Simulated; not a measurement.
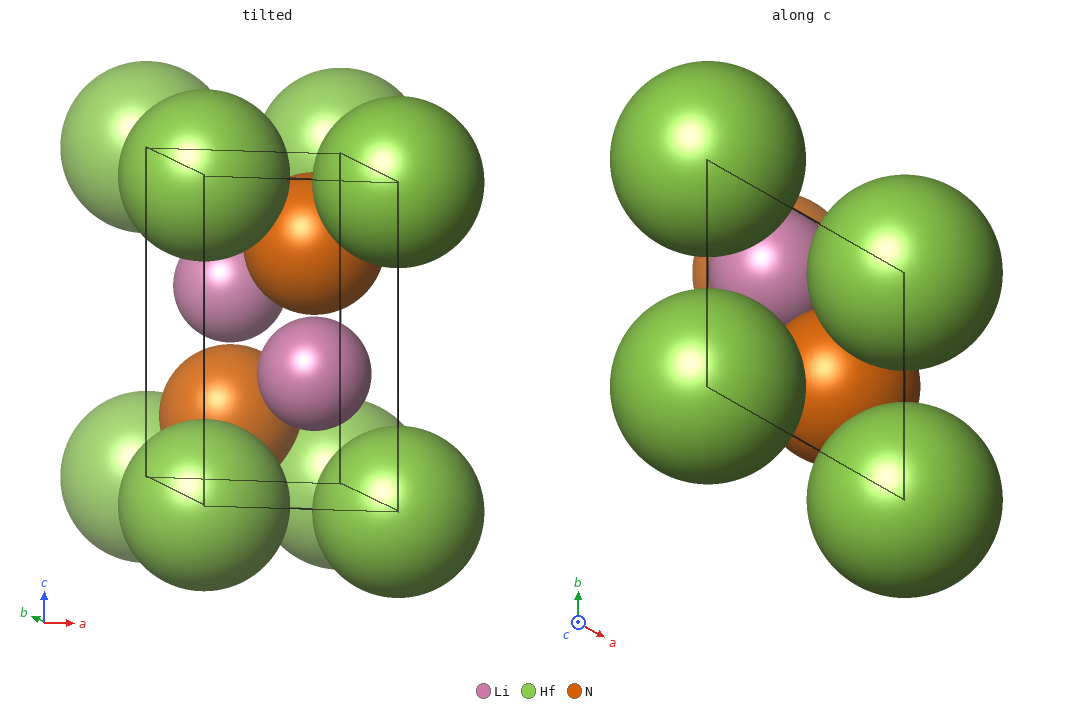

We look at a space-filling model of the crystal slightly off an axis and along the c axis. One conventional unit cell is framed, with atoms on its boundary repeated.

Li2HfN2, CaAl₂Si₂ type, space group P-3m1 (No. 164), a = 3.244 Å, b = 3.244 Å, c = 5.423 Å, α = 90.00°, β = 90.00°, γ = 120.00°. The starting point was a structure listed in the Materials Project. Earlier steps of the study may have refined or changed the cell and positions. The program was used for an electronic-structure calculation on it.

This one geometry was computed with an electronic-structure code (DFT, plane waves, PAW) at three levels of theory: HSE06, PBE and r2SCAN. It was relaxed beforehand with r2SCAN.

**Which level gives the highest pressure at this volume, and what does that say about its equilibrium volume?**

Highest: PBE (2.9 GPa), which points to the largest equilibrium volume. Lowest, with the smallest volume: HSE06 (-0.5 GPa). Levels within 0.5 GPa of each other can't be told apart.

**How does the band gap change with the level of theory?**

PBE: a gap of 1.87 eV, indirect; r2SCAN: a gap of 2.27 eV, indirect; HSE06: a gap of 2.93 eV, indirect.

**Collect the results in a table.**

| level | cutoff (eV) | k-mesh of the run's cell | gap (eV) | pressure (GPa) |
| --- | --- | --- | --- | --- |
| HSE06 | 420 | 6×6×4 | 2.93 | -0.5 |
| PBE | 420 | 12×12×6 | 1.87 | 2.9 |
| r2SCAN | 500 | 12×12×6 | 2.27 | 0.0 |

Gaps are taken on the k-mesh, the band path or extra points of each run.

Wall-clock times with 5 atoms in the input: PBE single point, 2.4 s; r2SCAN single point, 5.1 s; HSE06 single point, 51 s. They ran on 4 threads of Arm Neoverse V1. Launch command: `dft run input.yaml --threads 4 --pin off --max-ram 4608MiB --backend cpu --events-out ev --progress --plain --runs-dir out`. This isn't a like-for-like benchmark. The hosts were shared, and the program was a development build.
